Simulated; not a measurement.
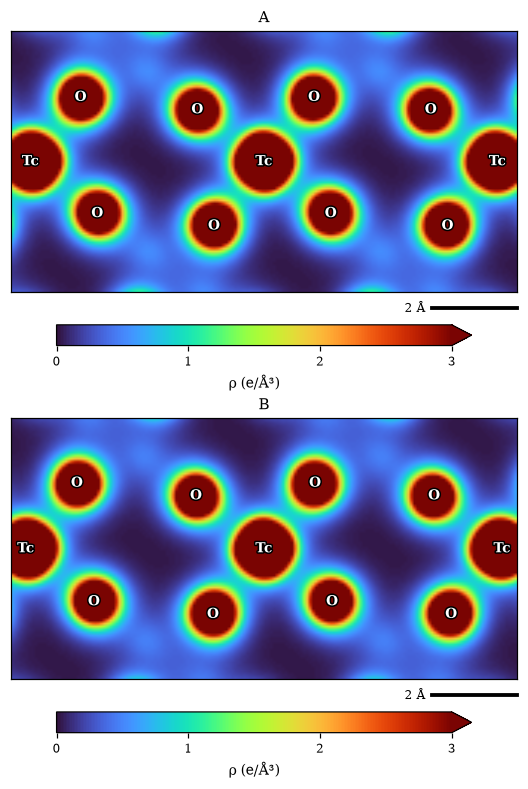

TcO2. The valence charge density (pseudo) of two cells that differ in size, on the (111) plane of each (indices in the axes of the calculation cell), at one length scale and on one colour scale; one has 10.3 and the other 10.9 Å³ an atom.

The calculation used an electronic-structure code, Kohn-Sham DFT of a periodic cell, PBE, built-in PAW.

Which panel shows the smaller cell, and what does the compression change?

Panel A is the smaller cell, by 6 % in volume. From the larger cell to the smaller, Tc–O goes from 1.95 to 1.91 Å, and the density at its midpoint from 0.9 to 0.99 e/Å³; the pressure goes from −4.5 to 13 GPa.

Of two timed runs behind this (PBE single point), the shorter took 3 s of wall time and the longer 3.4 s, on 2 threads of Intel Xeon Platinum 8581C (Emerald Rapids). Shared hosts; development build.
